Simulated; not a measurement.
**Run report: TiO, geometry relaxation (part 1 of 3)**

The run: geometry relaxation of TiO (slab, 12 atoms in the cell). Method and program: DFT PBE, scalar-relativistic, plane waves, PAW, no spin polarisation.

The structure derives from a Materials Project entry. The input holds or restrains some coordinates. It belongs to a series of runs on one base structure; here: clean slab, lower half held. Figures and captions count atoms from 1; the log counts them from 0 in places.

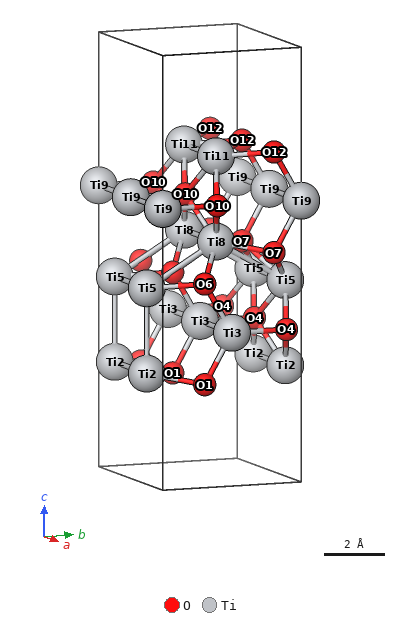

**Figure 1.** The input geometry (ball-and-stick view of the 2 × 1 repeat of the cell, with the vacuum cut short, seen slightly off an axis; atoms are numbered from 1 in the order of the input). An atom can appear more than once, as a periodic image.

**Input file**
```yaml
crystal:
  lattice:
    - [2.8742045075, 0.0, 0.0]
    - [0.0, 5.017638591, 0.0]
    - [0.0, 0.0, 24.7645438571]
  atoms:
    - { symbol: O, position: [0.0, 0.3032897194, 0.3432326494] }
    - { symbol: Ti, position: [0.5, 0.0, 0.3537760776] }
    - { symbol: Ti, position: [0.0, 0.5, 0.4122656466] }
    - { symbol: O, position: [0.0, 0.8934205612, 0.4122656466] }
    - { symbol: Ti, position: [0.5, 0.0, 0.4707552155] }
    - { symbol: O, position: [0.0, 0.3032897194, 0.4812986437] }
    - { symbol: O, position: [0.0, 0.8032897194, 0.5187013563] }
    - { symbol: Ti, position: [0.5, 0.5, 0.5292447845] }
    - { symbol: Ti, position: [0.0, 0.0, 0.5877343534] }
    - { symbol: O, position: [0.0, 0.3934205612, 0.5877343534] }
    - { symbol: Ti, position: [0.5, 0.5, 0.6462239224] }
    - { symbol: O, position: [0.0, 0.8032897194, 0.6567673506] }
basis:
  ecutwfc: 420
kpoints:
  mp_grid: { grid: [10, 6, 1] }
hamiltonian:
  xc: pbe
scf:
  occupations: { method: gaussian, width: 0.1 }
output:
  forces: true
  eigenvalues: true
  write_density: true
  write_potential: true
  elf: true
  volumetric_format: npy
relax:
  adjacent_minimum: "off"
  f_tol: 0.03
  max_steps: 70
  constraints: [{ sites: [0, 1, 2, 3, 4, 5] }]
efield:
  axis: 3
  dipole_correction: true
  ramp_width: 0.04
```

Hardware: 2 threads of Intel Xeon @ 2.50GHz (Skylake/Cascade Lake), 189 GiB of memory available, shared host.

Command:
```bash
dft run input.yaml --threads 2 --pin off --max-ram 5120MiB --backend cpu --events-out ev --progress --plain --runs-dir out
```

**Output**
```
Engine: dft, x86_64-unknown-linux-gnu
Pseudopotentials: kind: paw
Pseudopotential: O, paw, valence charge 6, recommended cutoff 420 eV (normal), O.paw
Pseudopotential: Ti, paw, valence charge 12, recommended cutoff 420 eV (normal), Ti.paw
Functional definition: PBE
  parameter kappa = 0.804
  parameter beta = 0.06672455060314922
  exchange = pbe_x(kappa = kappa, mu = beta*pi^2/3)
  correlation = pbe_c(beta = beta)
Crystal: 12 atoms, lattice volume = 357.147 Å³
Basis set: ecut = 420 eV, 7003 PW (Γ), exchange–correlation on 40×72×360 points (8 copies of the dense FFT grid, shifted against one another)
Bands: 66, of which v1, the nominal top of the filled ones, is band 54 counted from 1 (53 counted from 0)
Symmetry: 2 space group operations
k-points: 24 of 60 (time reversal used)
Non-local potential: O, projectors of the file, l = 0: 2, l = 1: 2, l = 2: 1
Non-local potential: Ti, projectors of the file, l = 0: 3, l = 1: 2, l = 2: 3, l = 3: 1
PAW form: soft (Blöchl's): semilocal exchange-correlation on the pseudo side does not see the compensation charge
PAW one-centre angular grid: O, 110 points (default); XC on 64 Gauss nodes
PAW one-centre angular grid: Ti, 590 points (default); XC on 64 Gauss nodes
Initial density: superposition of atomic densities (neutral atoms: chi_scale 0, normalization atom), corrected by the library's trained network
Initial wavefunctions: pseudopotential atomic-orbital guess
Functional: x = pbe(κ = 0.804, μ = 0.2195149727645171), c = pbe(β = 0.06672455060314922)
SCF iter   1: F=—  HF=-18413.720843 eV  |F-HF|=—  |Δ(HF+E_count)|=         —  Δρ=9.97e-3  dr2=1.36e0  ethr=1.77e-3  p=0.000 e·Å  D=2.28e-13 V/Å  ΔV_dip=-0.00 eV  dr2_dipole=7.48e-6  V_vac-E_F(+/−)=3.95/3.95 eV  ⟨swp⟩=7.8  Hψ=7065  notcnv=0
efield: sawtooth ramp at fractional position 0.9800 (placed from the atoms, in the widest stretch of the axis that holds none; the zero of the levels goes with the place), width 0.0400; the density the first Hamiltonian is built on has a dipole p = 0.000 e·Å; the dipole correction subtracts the counter field D = 2.28e-13 V/Å, which shifts the + side's vacuum level by -0.00 eV against the − side's; the planar-averaged density in the ramp window peaks in size at 5.8e-6 e/Å³
preconditioner: auto → LDOS  [metal: Δε(μ)=0.006 eV  Ē_g=8.985 eV  σ=0.100 eV  W_gap=0.03  n_scr=52 (ndim 8)  ℏωp=15.2 eV  f_vac=0.577  D(μ)=14.04/eV (n_scr^D=126)  β→1.0]
SCF iter   2: F=—  HF=-18413.656323 eV  |F-HF|=—  |Δ(HF+E_count)|=   6.45e-2  Δρ=5.75e-3  dr2=9.68e-2  ethr=1.25e-3  p=-0.000 e·Å  D=-1.87e-5 V/Å  ΔV_dip=0.00 eV  dr2_dipole=3.04e-5  V_vac-E_F(+/−)=3.83/3.83 eV  ⟨swp⟩=2.5  Hψ=2076  notcnv=0  defer=95
SCF iter   3: F=—  HF=-18413.656094 eV  |F-HF|=—  |Δ(HF+E_count)|=   2.29e-4  Δρ=1.76e-3  dr2=2.12e-2  ethr=8.97e-5  p=-0.000 e·Å  D=-1.74e-5 V/Å  ΔV_dip=0.00 eV  dr2_dipole=1.41e-6  V_vac-E_F(+/−)=3.85/3.85 eV  ⟨swp⟩=2.0  Hψ=2791  notcnv=0  defer=95
SCF iter   4: F=—  HF=-18413.654127 eV  |F-HF|=—  |Δ(HF+E_count)|=   1.97e-3  Δρ=1.08e-3  dr2=9.82e-3  ethr=1.96e-5  p=-0.000 e·Å  D=-7.76e-6 V/Å  ΔV_dip=0.00 eV  dr2_dipole=7.81e-8  V_vac-E_F(+/−)=3.84/3.84 eV  ⟨swp⟩=2.2  Hψ=1935  notcnv=0  defer=92
SCF iter   5: F=—  HF=-18413.655739 eV  |F-HF|=—  |Δ(HF+E_count)|=   1.61e-3  Δρ=5.00e-4  dr2=6.99e-4  ethr=9.10e-6  p=-0.000 e·Å  D=-3.42e-6 V/Å  ΔV_dip=0.00 eV  dr2_dipole=2.70e-9  V_vac-E_F(+/−)=3.84/3.84 eV  ⟨swp⟩=1.7  Hψ=1574  notcnv=0  defer=92
SCF iter   6: F=—  HF=-18413.656636 eV  |F-HF|=—  |Δ(HF+E_count)|=   8.97e-4  Δρ=3.27e-4  dr2=2.69e-4  ethr=6.48e-7  p=0.000 e·Å  D=1.43e-6 V/Å  ΔV_dip=-0.00 eV  dr2_dipole=1.03e-8  V_vac-E_F(+/−)=3.84/3.84 eV  ⟨swp⟩=2.5  Hψ=2192  notcnv=0  defer=92
SCF iter   7: F=—  HF=-18413.657179 eV  |F-HF|=—  |Δ(HF+E_count)|=   5.42e-4  Δρ=1.95e-4  dr2=1.13e-4  ethr=2.49e-7  p=0.000 e·Å  D=1.82e-6 V/Å  ΔV_dip=-0.00 eV  dr2_dipole=7.00e-9  V_vac-E_F(+/−)=3.85/3.85 eV  ⟨swp⟩=2.0  Hψ=2104  notcnv=0  defer=92
SCF iter   8: F=—  HF=-18413.657318 eV  |F-HF|=—  |Δ(HF+E_count)|=   1.39e-4  Δρ=9.36e-5  dr2=2.51e-5  ethr=1.04e-7  p=0.000 e·Å  D=1.29e-6 V/Å  ΔV_dip=-0.00 eV  dr2_dipole=7.62e-9  V_vac-E_F(+/−)=3.85/3.85 eV  ⟨swp⟩=2.1  Hψ=2176  notcnv=0  defer=92
SCF iter   9: F=-18413.657359 eV  HF=-18413.657351 eV  |F-HF|=8.69e-6  |Δ(HF+E_count)|=   3.24e-5  Δρ=3.95e-5  dr2=2.93e-6  ethr=2.08e-8  p=0.000 e·Å  D=2.65e-7 V/Å  ΔV_dip=-0.00 eV  dr2_dipole=2.44e-8  V_vac-E_F(+/−)=3.85/3.85 eV  ⟨swp⟩=26.7  Hψ=17311  notcnv=0
SCF 1 converged in 9 iterations: F = -18413.657359 eV  dr2 = 2.93e-6
  greatest PAW one-centre occupation: 0.999 electrons in one spin orbital (limit 2), on the Ti atom at site 2 (counted from 0), in its partial waves of l = 0
relax step   1: F+E_penalty+E_count = -18413.65735930 eV  Δ(F+E_penalty+E_count) = +0.000e0 eV  max|allowed force component| = 2.869e0 eV/Å  Δτ_max = 0.0000 Å  (9 SCF iters, dr2 threshold 2.25e-5 eV, accepted)
Initial density: handed on by an earlier stage of this run
Initial wavefunctions: those handed on with the density
iter 1 solved again at ethr=2.77e-3 eV; its pass at ethr=3.10e-3 eV (dr2=2.99e0 eV) is discarded
SCF iter   1: F=—  HF=-18414.165507 eV  |F-HF|=—  |Δ(HF+E_count)|=         —  Δρ=1.21e-2  dr2=2.84e0  ethr=2.77e-3  p=0.000 e·Å  D=1.26e-6 V/Å  ΔV_dip=-0.00 eV  dr2_dipole=1.15e0  V_vac-E_F(+/−)=3.81/3.81 eV  ⟨swp⟩=1.0  Hψ=5433  notcnv=0  defer=47
efield: sawtooth ramp at fractional position 0.9800 (handed on by an earlier solve), width 0.0400; the density the first Hamiltonian is built on has a dipole p = 0.000 e·Å; the dipole correction subtracts the counter field D = 1.26e-6 V/Å, which shifts the + side's vacuum level by -0.00 eV against the − side's; the planar-averaged density in the ramp window peaks in size at 3.7e-6 e/Å³
preconditioner: auto → LDOS  [metal: Δε(μ)=0.005 eV  Ē_g=9.025 eV  σ=0.100 eV  W_gap=0.03  n_scr=52 (ndim 8)  ℏωp=15.2 eV  f_vac=0.581  D(μ)=13.75/eV (n_scr^D=122)  β→1.0]
SCF iter   2: F=—  HF=-18414.112685 eV  |F-HF|=—  |Δ(HF+E_count)|=   5.28e-2  Δρ=4.72e-3  dr2=1.97e-1  ethr=2.63e-3  p=0.008 e·Å  D=4.24e-3 V/Å  ΔV_dip=-0.11 eV  dr2_dipole=5.11e-2  V_vac-E_F(+/−)=3.74/3.85 eV  ⟨swp⟩=2.0  Hψ=1839  notcnv=0  defer=48
SCF iter   3: F=—  HF=-18414.118371 eV  |F-HF|=—  |Δ(HF+E_count)|=   5.69e-3  Δρ=3.39e-3  dr2=5.30e-2  ethr=1.83e-4  p=0.004 e·Å  D=1.85e-3 V/Å  ΔV_dip=-0.05 eV  dr2_dipole=2.00e-4  V_vac-E_F(+/−)=3.81/3.86 eV  ⟨swp⟩=2.3  Hψ=2796  notcnv=0  defer=84
SCF iter   4: F=—  HF=-18414.110259 eV  |F-HF|=—  |Δ(HF+E_count)|=   8.11e-3  Δρ=9.71e-4  dr2=4.60e-3  ethr=4.90e-5  p=0.003 e·Å  D=1.27e-3 V/Å  ΔV_dip=-0.03 eV  dr2_dipole=3.98e-4  V_vac-E_F(+/−)=3.82/3.85 eV  ⟨swp⟩=2.3  Hψ=2495  notcnv=0  defer=98
SCF iter   5: F=—  HF=-18414.111514 eV  |F-HF|=—  |Δ(HF+E_count)|=   1.25e-3  Δρ=6.85e-4  dr2=2.90e-3  ethr=4.26e-6  p=0.000 e·Å  D=1.59e-4 V/Å  ΔV_dip=-0.00 eV  dr2_dipole=3.31e-4  V_vac-E_F(+/−)=3.85/3.85 eV  ⟨swp⟩=2.2  Hψ=2152  notcnv=0  defer=96
SCF iter   6: F=—  HF=-18414.112449 eV  |F-HF|=—  |Δ(HF+E_count)|=   9.35e-4  Δρ=4.15e-4  dr2=8.74e-4  ethr=2.68e-6  p=-0.002 e·Å  D=-8.64e-4 V/Å  ΔV_dip=0.02 eV  dr2_dipole=6.64e-5  V_vac-E_F(+/−)=3.87/3.85 eV  ⟨swp⟩=2.0  Hψ=1685  notcnv=0  defer=96
SCF iter   7: F=—  HF=-18414.112817 eV  |F-HF|=—  |Δ(HF+E_count)|=   3.68e-4  Δρ=1.46e-4  dr2=1.13e-4  ethr=8.09e-7  p=-0.003 e·Å  D=-1.69e-3 V/Å  ΔV_dip=0.04 eV  dr2_dipole=2.64e-5  V_vac-E_F(+/−)=3.89/3.85 eV  ⟨swp⟩=2.0  Hψ=1984  notcnv=0  defer=96
SCF iter   8: F=—  HF=-18414.112928 eV  |F-HF|=—  |Δ(HF+E_count)|=   1.11e-4  Δρ=6.81e-5  dr2=2.80e-5  ethr=1.05e-7  p=-0.004 e·Å  D=-2.04e-3 V/Å  ΔV_dip=0.05 eV  dr2_dipole=8.12e-6  V_vac-E_F(+/−)=3.90/3.85 eV  ⟨swp⟩=2.2  Hψ=2454  notcnv=0  defer=96
SCF iter   9: F=-18414.112950 eV  HF=-18414.112949 eV  |F-HF|=9.12e-7  |Δ(HF+E_count)|=   2.06e-5  Δρ=2.52e-5  dr2=3.30e-6  ethr=2.59e-8  p=-0.004 e·Å  D=-2.10e-3 V/Å  ΔV_dip=0.05 eV  dr2_dipole=2.73e-7  V_vac-E_F(+/−)=3.90/3.85 eV  ⟨swp⟩=26.5  Hψ=17592  notcnv=0
SCF 2 converged in 9 iterations: F = -18414.112950 eV  dr2 = 3.30e-6
  greatest PAW one-centre occupation: 0.999 electrons in one spin orbital (limit 2), on the Ti atom at site 8 (counted from 0), in its partial waves of l = 0
relax step   2: F+E_penalty+E_count = -18414.11294959 eV  Δ(F+E_penalty+E_count) = -4.556e-1 eV  max|allowed force component| = 1.446e0 eV/Å  Δτ_max = 0.1947 Å  (9 SCF iters, dr2 threshold 1.00e-4 eV, accepted)
iter 1 solved again at ethr=2.03e-4 eV; its pass at ethr=3.10e-3 eV (dr2=2.19e-1 eV) is discarded
SCF iter   1: F=—  HF=-18414.322875 eV  |F-HF|=—  |Δ(HF+E_count)|=         —  Δρ=7.86e-3  dr2=1.62e-1  ethr=2.03e-4  p=-0.004 e·Å  D=-2.10e-3 V/Å  ΔV_dip=0.05 eV  dr2_dipole=8.80e-3  V_vac-E_F(+/−)=3.90/3.85 eV  ⟨swp⟩=2.0  Hψ=5265  notcnv=0  defer=104
efield: sawtooth ramp at fractional position 0.9800 (handed on by an earlier solve), width 0.0400; the density the first Hamiltonian is built on has a dipole p = -0.004 e·Å; the dipole correction subtracts the counter field D = -2.10e-3 V/Å, which shifts the + side's vacuum level by +0.05 eV against the − side's; the planar-averaged density in the ramp window peaks in size at 3.6e-6 e/Å³
preconditioner: auto → LDOS  [metal: Δε(μ)=0.002 eV  Ē_g=9.097 eV  σ=0.100 eV  W_gap=0.01  n_scr=52 (ndim 8)  ℏωp=15.2 eV  f_vac=0.583  D(μ)=12.17/eV (n_scr^D=70)  β→1.0]
SCF iter   2: F=—  HF=-18414.298820 eV  |F-HF|=—  |Δ(HF+E_count)|=   2.41e-2  Δρ=4.50e-3  dr2=3.01e-1  ethr=1.50e-4  p=0.005 e·Å  D=2.66e-3 V/Å  ΔV_dip=-0.07 eV  dr2_dipole=1.12e-1  V_vac-E_F(+/−)=3.78/3.84 eV  ⟨swp⟩=2.7  Hψ=2984  notcnv=0  defer=104  recentre
SCF iter   3: F=—  HF=-18414.288990 eV  |F-HF|=—  |Δ(HF+E_count)|=   9.83e-3  Δρ=1.67e-3  dr2=4.18e-2  ethr=1.50e-4  p=0.005 e·Å  D=2.37e-3 V/Å  ΔV_dip=-0.06 eV  dr2_dipole=1.60e-2  V_vac-E_F(+/−)=3.79/3.85 eV  ⟨swp⟩=2.0  Hψ=2207  notcnv=0  defer=106
SCF iter   4: F=—  HF=-18414.290765 eV  |F-HF|=—  |Δ(HF+E_count)|=   1.78e-3  Δρ=1.34e-3  dr2=6.12e-3  ethr=3.87e-5  p=0.007 e·Å  D=3.55e-3 V/Å  ΔV_dip=-0.09 eV  dr2_dipole=2.03e-4  V_vac-E_F(+/−)=3.77/3.86 eV  ⟨swp⟩=2.0  Hψ=2037  notcnv=0  defer=106
SCF iter   5: F=—  HF=-18414.289810 eV  |F-HF|=—  |Δ(HF+E_count)|=   9.55e-4  Δρ=2.70e-4  dr2=8.14e-4  ethr=5.67e-6  p=0.007 e·Å  D=3.56e-3 V/Å  ΔV_dip=-0.09 eV  dr2_dipole=2.44e-4  V_vac-E_F(+/−)=3.77/3.86 eV  ⟨swp⟩=2.2  Hψ=2382  notcnv=0  defer=106
SCF iter   6: F=—  HF=-18414.290013 eV  |F-HF|=—  |Δ(HF+E_count)|=   2.02e-4  Δρ=1.30e-4  dr2=8.97e-5  ethr=7.53e-7  p=0.007 e·Å  D=3.61e-3 V/Å  ΔV_dip=-0.09 eV  dr2_dipole=8.23e-6  V_vac-E_F(+/−)=3.77/3.86 eV  ⟨swp⟩=2.0  Hψ=1925  notcnv=0  defer=106
SCF iter   7: F=-18414.290047 eV  HF=-18414.290038 eV  |F-HF|=9.63e-6  |Δ(HF+E_count)|=   2.51e-5  Δρ=5.24e-5  dr2=9.84e-6  ethr=8.30e-8  p=0.007 e·Å  D=3.57e-3 V/Å  ΔV_dip=-0.09 eV  dr2_dipole=3.53e-7  V_vac-E_F(+/−)=3.77/3.86 eV  ⟨swp⟩=27.8  Hψ=19801  notcnv=0
SCF 3 converged in 7 iterations: F = -18414.290047 eV  dr2 = 9.84e-6
relax step   3: F+E_penalty+E_count = -18414.29004719 eV  Δ(F+E_penalty+E_count) = -1.771e-1 eV  max|allowed force component| = 6.772e-1 eV/Å  Δτ_max = 0.1214 Å  (7 SCF iters, dr2 threshold 1.00e-4 eV, accepted)
SCF iter   1: F=—  HF=-18414.381693 eV  |F-HF|=—  |Δ(HF+E_count)|=         —  Δρ=5.32e-3  dr2=1.72e-1  ethr=9.71e-4  p=0.007 e·Å  D=3.57e-3 V/Å  ΔV_dip=-0.09 eV  dr2_dipole=1.48e-3  V_vac-E_F(+/−)=3.77/3.86 eV  ⟨swp⟩=4.0  Hψ=3175  notcnv=0  defer=103
efield: sawtooth ramp at fractional position 0.9800 (handed on by an earlier solve), width 0.0400; the density the first Hamiltonian is built on has a dipole p = 0.007 e·Å; the dipole correction subtracts the counter field D = 3.57e-3 V/Å, which shifts the + side's vacuum level by -0.09 eV against the − side's; the planar-averaged density in the ramp window peaks in size at 3.3e-6 e/Å³
preconditioner: auto → LDOS  [metal: Δε(μ)=0.015 eV  Ē_g=9.112 eV  σ=0.100 eV  W_gap=0.08  n_scr=52 (ndim 8)  ℏωp=15.2 eV  f_vac=0.582  D(μ)=10.97/eV (n_scr^D=62)  β→1.0]
SCF iter   2: F=—  HF=-18414.358581 eV  |F-HF|=—  |Δ(HF+E_count)|=   2.31e-2  Δρ=3.01e-3  dr2=5.29e-2  ethr=1.59e-4  p=-0.006 e·Å  D=-3.17e-3 V/Å  ΔV_dip=0.08 eV  dr2_dipole=1.10e-2  V_vac-E_F(+/−)=3.94/3.86 eV  ⟨swp⟩=2.7  Hψ=2733  notcnv=0  defer=99
SCF iter   3: F=—  HF=-18414.350066 eV  |F-HF|=—  |Δ(HF+E_count)|=   8.52e-3  Δρ=1.00e-3  dr2=6.59e-3  ethr=4.90e-5  p=0.000 e·Å  D=1.25e-4 V/Å  ΔV_dip=-0.00 eV  dr2_dipole=8.20e-4  V_vac-E_F(+/−)=3.86/3.86 eV  ⟨swp⟩=2.7  Hψ=2868  notcnv=0  defer=99
SCF iter   4: F=—  HF=-18414.349586 eV  |F-HF|=—  |Δ(HF+E_count)|=   4.79e-4  Δρ=4.76e-4  dr2=1.07e-3  ethr=6.10e-6  p=-0.000 e·Å  D=-8.32e-5 V/Å  ΔV_dip=0.00 eV  dr2_dipole=1.99e-4  V_vac-E_F(+/−)=3.87/3.87 eV  ⟨swp⟩=2.8  Hψ=2846  notcnv=0  defer=99
SCF iter   5: F=—  HF=-18414.349525 eV  |F-HF|=—  |Δ(HF+E_count)|=   6.13e-5  Δρ=1.11e-4  dr2=8.92e-5  ethr=9.26e-8  p=0.000 e·Å  D=4.45e-5 V/Å  ΔV_dip=-0.00 eV  dr2_dipole=2.95e-5  V_vac-E_F(+/−)=3.87/3.87 eV  ⟨swp⟩=26.3  Hψ=19547  notcnv=0
SCF iter   6: F=-18414.349539 eV  HF=-18414.349537 eV  |F-HF|=1.75e-6  |Δ(HF+E_count)|=   1.19e-5  Δρ=4.59e-5  dr2=1.09e-5  ethr=8.26e-8  p=0.000 e·Å  D=1.83e-4 V/Å  ΔV_dip=-0.00 eV  dr2_dipole=3.17e-6  V_vac-E_F(+/−)=3.86/3.87 eV  ⟨swp⟩=17.7  Hψ=16808  notcnv=0
SCF 4 converged in 6 iterations: F = -18414.349539 eV  dr2 = 1.09e-5
  greatest PAW one-centre occupation: 0.999 electrons in one spin orbital (limit 2), on the Ti atom at site 10 (counted from 0), in its partial waves of l = 0
relax step   4: F+E_penalty+E_count = -18414.34953886 eV  Δ(F+E_penalty+E_count) = -5.949e-2 eV  max|allowed force component| = 3.495e-1 eV/Å  Δτ_max = 0.1167 Å  (6 SCF iters, dr2 threshold 1.00e-4 eV, accepted)
```
